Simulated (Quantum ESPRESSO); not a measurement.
**Geometry relaxation of Te (part 2 of 3)**

Te (P3₁21, 3 atoms in the cell); Kohn-Sham DFT of a periodic cell, BEEF-vdW, GBRV 1.5 PBEsol, no spin polarisation (Quantum ESPRESSO 7.5); cutoff 612.26 eV, 4×4×3 k-mesh, fermi-dirac of 0.1 eV. The structure derives from an entry of the Crystallography Open Database.

Geometry of the input (Å; fractional positions):
```
4.4540  0.0000  0.0000
-2.2270  3.8573  0.0000
0.0000  0.0000  5.9240
Te 0.7310  0.7310  0.0000
Te -0.0000  0.2690  0.6667
Te 0.2690  0.0000  0.3333
```

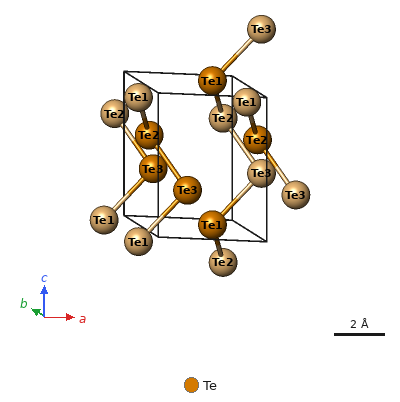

*The starting structure (ball-and-stick view of the cell of the calculation, seen slightly off an axis; neighbours outside the cell are drawn fainter; atoms are numbered from 1 in the order of the input). An atom can appear more than once, as a periodic image.*

The program's output, continued:
```
    -6.7443  -5.2740  -4.3441   1.1116   1.5127   2.3372   2.4079   4.8592
     5.0616   6.7306   6.7859   8.9493   9.5364  13.5599  14.7385

          k = 0.0000-0.5774 0.2506 (  3514 PWs)   bands (ev):

    -6.4823  -5.6936  -4.2579   0.4808   1.7521   2.3926   3.7989   4.0085
     4.6545   7.3584   7.7544   8.2302  10.1228  11.9137  14.5198

          k = 0.2500 0.4330 0.0000 (  3513 PWs)   bands (ev):

    -6.7847  -4.9783  -4.6360   1.2959   1.3330   2.6265   3.2952   3.6064
     3.6809   8.0872   8.4216   8.5718  10.4675  10.9284  13.5947

          k = 0.2500 0.4330 0.2506 (  3508 PWs)   bands (ev):

    -6.4913  -5.7085  -4.1951   0.7982   1.2755   1.8657   3.5293   4.8930
     5.5832   6.6327   7.4336   8.5057  10.8869  11.6228  12.8883

          k = 0.0000 0.2887-0.2506 (  3505 PWs)   bands (ev):

    -7.0293  -5.9634  -3.5176   1.7270   2.4007   2.9098   3.3768   3.8727
     4.3923   7.3681   7.8852   8.4284  10.9498  11.4807  11.6847

     the Fermi energy is     6.0441 ev

!    total energy              =     -81.17656242 Ry
     estimated scf accuracy    <          2.7E-10 Ry
     smearing contrib. (-TS)   =      -0.00043785 Ry
     internal energy E=F+TS    =     -81.17612456 Ry

     The total energy is F=E-TS. E is the sum of the following terms:
     one-electron contribution =      10.06976132 Ry
     hartree contribution      =       3.30012695 Ry
     xc contribution           =     -44.91820163 Ry
     ewald contribution        =     -49.62781120 Ry

     convergence has been achieved in   4 iterations

     Forces acting on atoms (cartesian axes, Ry/au):

     atom    1 type  1   force =    -0.00286377   -0.00496020    0.00000000
     atom    2 type  1   force =    -0.00286377    0.00496020    0.00000000
     atom    3 type  1   force =     0.00572755    0.00000000    0.00000000

     Total force =     0.009920     Total SCF correction =     0.000002
     Energy error            =      1.2E-04 Ry
     Gradient error          =      5.7E-03 Ry/Bohr

     number of scf cycles    =   2
     number of bfgs steps    =   1

     energy             old  =     -81.1764392534 Ry
     energy             new  =     -81.1765624186 Ry

     CASE: energy            _new < energy            _old

     WARNING: bfgs curvature condition failed, Theta= 0.927
     new trust radius        =       0.0073005459 bohr
     new conv_thr            =            7.4E-11 Ry

ATOMIC_POSITIONS (angstrom)
Te               1.6242493212        2.8132823486        0.0000000000
Te              -0.6027506788        1.0439947999        3.9493333335
Te               1.2055013575        0.0000000000        1.9746666665

     NEW-OLD atomic charge density approx. for the potential

     Self-consistent Calculation

     iteration #  1     ecut=    45.00 Ry     beta= 0.50
     Davidson diagonalization with overlap
     ethr =  1.00E-06,  avg # of iterations =  2.6

     Threshold (ethr) on eigenvalues was too large:
     Diagonalizing with lowered threshold

     Davidson diagonalization with overlap
     ethr =  1.05E-08,  avg # of iterations =  4.2

     total energy              =     -81.17667727 Ry
     estimated scf accuracy    <       0.00000134 Ry

     iteration #  2     ecut=    45.00 Ry     beta= 0.50
     Davidson diagonalization with overlap
     ethr =  7.46E-09,  avg # of iterations =  1.0

     total energy              =     -81.17667749 Ry
     estimated scf accuracy    <       0.00000026 Ry

     iteration #  3     ecut=    45.00 Ry     beta= 0.50
     Davidson diagonalization with overlap
     ethr =  1.45E-09,  avg # of iterations =  2.0

     total energy              =     -81.17667756 Ry
     estimated scf accuracy    <          8.6E-09 Ry

     iteration #  4     ecut=    45.00 Ry     beta= 0.50
     Davidson diagonalization with overlap
     ethr =  4.80E-11,  avg # of iterations =  2.6

     total energy              =     -81.17667757 Ry
     estimated scf accuracy    <          4.0E-10 Ry

     iteration #  5     ecut=    45.00 Ry     beta= 0.50
     Davidson diagonalization with overlap
     ethr =  2.23E-12,  avg # of iterations =  3.9

     End of self-consistent calculation

          k = 0.0000 0.0000 0.0000 (  3473 PWs)   bands (ev):

    -7.7669  -4.5348  -4.5348   2.8631   3.1350   3.1350   4.2110   4.2110
     5.0081   6.9183   6.9183   7.5270  11.0454  11.0454  12.1175

          k = 0.0000 0.0000 0.2506 (  3468 PWs)   bands (ev):

    -7.3739  -6.2377  -2.8511   2.2166   3.0684   3.3701   4.4829   4.6033
     4.9822   6.4147   6.4692   6.7370  10.2394  11.3079  11.5959

          k = 0.0000 0.2887 0.0000 (  3482 PWs)   bands (ev):

    -7.3686  -4.7312  -4.4470   1.3502   2.0366   2.5291   4.3588   4.8960
     5.0602   6.7258   6.9537   7.7198   9.8274  11.4618  12.5642

          k = 0.0000 0.2887 0.2506 (  3505 PWs)   bands (ev):

    -6.9956  -6.0207  -3.3981   1.2830   1.9137   2.7685   4.3585   4.4262
     5.2720   6.7321   7.2866   7.3347   9.8060  12.1471  12.6402

          k = 0.0000-0.5774 0.0000 (  3496 PWs)   bands (ev):

    -6.7262  -5.2792  -4.3427   1.1222   1.5190   2.3315   2.4036   4.8750
     5.0691   6.7186   6.7679   8.9383   9.5302  13.5699  14.7346

          k = 0.0000-0.5774 0.2506 (  3514 PWs)   bands (ev):

    -6.4673  -5.6843  -4.2689   0.4831   1.7628   2.3940   3.7975   4.0074
     4.6509   7.3655   7.7500   8.2227  10.1100  11.9228  14.5245

          k = 0.2500 0.4330 0.0000 (  3513 PWs)   bands (ev):

    -6.7680  -4.9798  -4.6375   1.3055   1.3397   2.6275   3.2958   3.6053
     3.6748   8.0872   8.4170   8.5618  10.4651  10.9165  13.5954

          k = 0.2500 0.4330 0.2506 (  3508 PWs)   bands (ev):

    -6.4764  -5.6996  -4.2056   0.8017   1.2824   1.8644   3.5320   4.8942
     5.5880   6.6282   7.4204   8.5028  10.8859  11.6214  12.8940

          k = 0.0000 0.2887-0.2506 (  3505 PWs)   bands (ev):

    -7.0190  -5.9550  -3.5239   1.7429   2.4101   2.9125   3.3728   3.8671
     4.3802   7.3726   7.8824   8.4239  10.9524  11.4837  11.6806

     the Fermi energy is     6.0423 ev

!    total energy              =     -81.17667758 Ry
     estimated scf accuracy    <          2.1E-11 Ry
     smearing contrib. (-TS)   =      -0.00046107 Ry
     internal energy E=F+TS    =     -81.17621651 Ry

     The total energy is F=E-TS. E is the sum of the following terms:
     one-electron contribution =      10.09183145 Ry
     hartree contribution      =       3.28954313 Ry
     xc contribution           =     -44.91549772 Ry
     ewald contribution        =     -49.64209337 Ry

     convergence has been achieved in   5 iterations

     Forces acting on atoms (cartesian axes, Ry/au):

     atom    1 type  1   force =    -0.00238812   -0.00413635   -0.00000000
     atom    2 type  1   force =    -0.00238812    0.00413635    0.00000000
     atom    3 type  1   force =     0.00477625    0.00000000    0.00000000

     Total force =     0.008273     Total SCF correction =     0.000008
     Energy error            =      1.2E-04 Ry
     Gradient error          =      4.8E-03 Ry/Bohr

     number of scf cycles    =   3
     number of bfgs steps    =   2

     energy             old  =     -81.1765624186 Ry
     energy             new  =     -81.1766775753 Ry

     CASE: energy            _new < energy            _old

     new trust radius        =       0.0109508188 bohr
     new conv_thr            =            6.9E-11 Ry

ATOMIC_POSITIONS (angstrom)
Te               1.6213518594        2.8082637975        0.0000000000
Te              -0.6056481406        1.0490133510        3.9493333335
Te               1.2112962813        0.0000000000        1.9746666665

     NEW-OLD atomic charge density approx. for the potential

     Self-consistent Calculation

     iteration #  1     ecut=    45.00 Ry     beta= 0.50
     Davidson diagonalization with overlap
     ethr =  1.00E-06,  avg # of iterations =  3.1

     Threshold (ethr) on eigenvalues was too large:
     Diagonalizing with lowered threshold

     Davidson diagonalization with overlap
     ethr =  1.94E-08,  avg # of iterations =  4.1

     total energy              =     -81.17681102 Ry
     estimated scf accuracy    <       0.00000307 Ry

     iteration #  2     ecut=    45.00 Ry     beta= 0.50
     Davidson diagonalization with overlap
     ethr =  1.71E-08,  avg # of iterations =  1.0

     total energy              =     -81.17681152 Ry
     estimated scf accuracy    <       0.00000059 Ry

     iteration #  3     ecut=    45.00 Ry     beta= 0.50
     Davidson diagonalization with overlap
     ethr =  3.30E-09,  avg # of iterations =  2.0

     total energy              =     -81.17681168 Ry
     estimated scf accuracy    <       0.00000002 Ry

     iteration #  4     ecut=    45.00 Ry     beta= 0.50
     Davidson diagonalization with overlap
     ethr =  1.10E-10,  avg # of iterations =  2.2

     total energy              =     -81.17681170 Ry
     estimated scf accuracy    <          1.0E-09 Ry

     iteration #  5     ecut=    45.00 Ry     beta= 0.50
     Davidson diagonalization with overlap
     ethr =  5.76E-12,  avg # of iterations =  3.9

     End of self-consistent calculation

          k = 0.0000 0.0000 0.0000 (  3473 PWs)   bands (ev):

    -7.7532  -4.5302  -4.5302   2.8740   3.1496   3.1496   4.2076   4.2076
     4.9862   6.9158   6.9158   7.5165  11.0557  11.0557  12.1326

          k = 0.0000 0.0000 0.2506 (  3468 PWs)   bands (ev):

    -7.3610  -6.2276  -2.8564   2.2405   3.0757   3.3723   4.4859   4.6149
     4.9771   6.3970   6.4584   6.7189  10.2383  11.3004  11.5787

          k = 0.0000 0.2887 0.0000 (  3482 PWs)   bands (ev):

    -7.3520  -4.7284  -4.4439   1.3569   2.0434   2.5281   4.3677   4.9093
     5.0638   6.7108   6.9391   7.6994   9.8149  11.4676  12.5645

          k = 0.0000 0.2887 0.2506 (  3505 PWs)   bands (ev):

    -6.9798  -6.0104  -3.4055   1.2910   1.9259   2.7680   4.3619   4.4335
     5.2713   6.7284   7.2691   7.3232   9.7917  12.1617  12.6539

          k = 0.0000-0.5774 0.0000 (  3496 PWs)   bands (ev):

    -6.6993  -5.2872  -4.3408   1.1378   1.5284   2.3230   2.3970   4.8986
     5.0805   6.7006   6.7411   8.9219   9.5211  13.5850  14.7284

          k = 0.0000-0.5774 0.2506 (  3514 PWs)   bands (ev):

    -6.4451  -5.6707  -4.2851   0.4863   1.7787   2.3962   3.7954   4.0052
     4.6459   7.3762   7.7435   8.2116  10.0908  11.9365  14.5312

          k = 0.2500 0.4330 0.0000 (  3513 PWs)   bands (ev):

    -6.7432  -4.9821  -4.6398   1.3196   1.3497   2.6291   3.2964   3.6038
     3.6657   8.0873   8.4102   8.5471  10.4616  10.8988  13.5964

          k = 0.2500 0.4330 0.2506 (  3508 PWs)   bands (ev):

    -6.4545  -5.6865  -4.2211   0.8067   1.2927   1.8624   3.5360   4.8959
     5.5953   6.6211   7.4010   8.4987  10.8843  11.6193  12.9025

          k = 0.0000 0.2887-0.2506 (  3505 PWs)   bands (ev):

    -7.0040  -5.9428  -3.5334   1.7666   2.4243   2.9166   3.3665   3.8586
     4.3619   7.3792   7.8782   8.4174  10.9564  11.4879  11.6745

     the Fermi energy is     6.0394 ev

!    total energy              =     -81.17681171 Ry
     estimated scf accuracy    <          5.2E-11 Ry
     smearing contrib. (-TS)   =      -0.00049879 Ry
     internal energy E=F+TS    =     -81.17631293 Ry

     The total energy is F=E-TS. E is the sum of the following terms:
     one-electron contribution =      10.12430937 Ry
     hartree contribution      =       3.27396519 Ry
     xc contribution           =     -44.91150702 Ry
     ewald contribution        =     -49.66308046 Ry

     convergence has been achieved in   5 iterations

     Forces acting on atoms (cartesian axes, Ry/au):

     atom    1 type  1   force =    -0.00169444   -0.00293486    0.00000000
     atom    2 type  1   force =    -0.00169444    0.00293486    0.00000000
     atom    3 type  1   force =     0.00338889    0.00000000    0.00000000

     Total force =     0.005870     Total SCF correction =     0.000013
     Energy error            =      1.3E-04 Ry
     Gradient error          =      3.4E-03 Ry/Bohr

     number of scf cycles    =   4
     number of bfgs steps    =   3

     energy             old  =     -81.1766775753 Ry
     energy             new  =     -81.1768117110 Ry

     CASE: energy            _new < energy            _old

     new trust radius        =       0.0164262282 bohr
     new conv_thr            =            5.1E-11 Ry

ATOMIC_POSITIONS (angstrom)
Te               1.6170056666        2.8007359707        0.0000000000
Te              -0.6099943334        1.0565411778        3.9493333335
Te               1.2199886669        0.0000000000        1.9746666665

     NEW-OLD atomic charge density approx. for the potential

     Self-consistent Calculation

     iteration #  1     ecut=    45.00 Ry     beta= 0.50
     Davidson diagonalization with overlap
     ethr =  1.00E-06,  avg # of iterations =  3.8

     Threshold (ethr) on eigenvalues was too large:
     Diagonalizing with lowered threshold

     Davidson diagonalization with overlap
     ethr =  4.30E-08,  avg # of iterations =  3.7

     total energy              =     -81.17692863 Ry
     estimated scf accuracy    <       0.00000704 Ry

     iteration #  2     ecut=    45.00 Ry     beta= 0.50
     Davidson diagonalization with overlap
     ethr =  3.91E-08,  avg # of iterations =  1.0

     total energy              =     -81.17692974 Ry
     estimated scf accuracy    <       0.00000137 Ry

     iteration #  3     ecut=    45.00 Ry     beta= 0.50
     Davidson diagonalization with overlap
     ethr =  7.61E-09,  avg # of iterations =  2.0

     total energy              =     -81.17693010 Ry
     estimated scf accuracy    <       0.00000004 Ry

     iteration #  4     ecut=    45.00 Ry     beta= 0.50
     Davidson diagonalization with overlap
     ethr =  2.48E-10,  avg # of iterations =  2.3

     total energy              =     -81.17693016 Ry
     estimated scf accuracy    <          2.4E-09 Ry

     iteration #  5     ecut=    45.00 Ry     beta= 0.50
     Davidson diagonalization with overlap
     ethr =  1.33E-11,  avg # of iterations =  3.8

     total energy              =     -81.17693017 Ry
     estimated scf accuracy    <          1.3E-10 Ry

     iteration #  6     ecut=    45.00 Ry     beta= 0.50
     Davidson diagonalization with overlap
     ethr =  7.02E-13,  avg # of iterations =  3.3

     End of self-consistent calculation

          k = 0.0000 0.0000 0.0000 (  3473 PWs)   bands (ev):

    -7.7333  -4.5237  -4.5237   2.8911   3.1715   3.1715   4.2016   4.2016
     4.9527   6.9127   6.9127   7.5017  11.0713  11.0713  12.1547

          k = 0.0000 0.0000 0.2506 (  3468 PWs)   bands (ev):

    -7.3423  -6.2128  -2.8641   2.2756   3.0870   3.3755   4.4902   4.6323
     4.9690   6.3712   6.4418   6.6928  10.2371  11.2894  11.5534

          k = 0.0000 0.2887 0.0000 (  3482 PWs)   bands (ev):

    -7.3279  -4.7245  -4.4395   1.3668   2.0534   2.5266   4.3808   4.9282
     5.0696   6.6889   6.9179   7.6696   9.7964  11.4762  12.5650

          k = 0.0000 0.2887 0.2506 (  3505 PWs)   bands (ev):

    -6.9570  -5.9954  -3.4164   1.3024   1.9440   2.7672   4.3672   4.4439
     5.2700   6.7227   7.2431   7.3071   9.7706  12.1828  12.6745

          k = 0.0000-0.5774 0.0000 (  3496 PWs)   bands (ev):

    -6.6594  -5.2995  -4.3383   1.1610   1.5428   2.3102   2.3869   4.9338
     5.0978   6.6734   6.7015   8.8975   9.5078  13.6077  14.7175

          k = 0.0000-0.5774 0.2506 (  3514 PWs)   bands (ev):

    -6.4125  -5.6509  -4.3092   0.4909   1.8021   2.3996   3.7925   4.0010
     4.6390   7.3921   7.7340   8.1955  10.0623  11.9571  14.5403

          k = 0.2500 0.4330 0.0000 (  3513 PWs)   bands (ev):

    -6.7067  -4.9855  -4.6438   1.3404   1.3646   2.6321   3.2968   3.6012
     3.6521   8.0877   8.4003   8.5260  10.4565  10.8724  13.5976

          k = 0.2500 0.4330 0.2506 (  3508 PWs)   bands (ev):

    -6.4223  -5.6674  -4.2441   0.8139   1.3078   1.8594   3.5416   4.8985
     5.6068   6.6099   7.3725   8.4930  10.8818  11.6160  12.9154

          k = 0.0000 0.2887-0.2506 (  3505 PWs)   bands (ev):

    -6.9822  -5.9250  -3.5472   1.8018   2.4456   2.9225   3.3570   3.8459
     4.3344   7.3888   7.8723   8.4081  10.9628  11.4936  11.6655

     the Fermi energy is     6.0352 ev

!    total energy              =     -81.17693017 Ry
     estimated scf accuracy    <          1.7E-11 Ry
     smearing contrib. (-TS)   =      -0.00056248 Ry
     internal energy E=F+TS    =     -81.17636769 Ry

     The total energy is F=E-TS. E is the sum of the following terms:
     one-electron contribution =      10.17163086 Ry
     hartree contribution      =       3.25125525 Ry
     xc contribution           =     -44.90566968 Ry
     ewald contribution        =     -49.69358413 Ry

     convergence has been achieved in   6 iterations

     Forces acting on atoms (cartesian axes, Ry/au):

     atom    1 type  1   force =    -0.00071544   -0.00123918   -0.00000000
     atom    2 type  1   force =    -0.00071544    0.00123918    0.00000000
     atom    3 type  1   force =     0.00143088    0.00000000    0.00000000

     Total force =     0.002478     Total SCF correction =     0.000006
     Energy error            =      1.2E-04 Ry
     Gradient error          =      1.4E-03 Ry/Bohr

     number of scf cycles    =   5
     number of bfgs steps    =   4

     energy             old  =     -81.1768117110 Ry
     energy             new  =     -81.1769301703 Ry

     CASE: energy            _new < energy            _old
```

Timing: the BEEF-vdW relaxation behind this (3 atoms in its input) took 2.4 min of wall time on one thread of AMD EPYC 7B13 (Zen 3). Launch command: `OMP_NUM_THREADS=1 pw.x -in pw.in > pw.out`. The host was shared, so the time is rough.
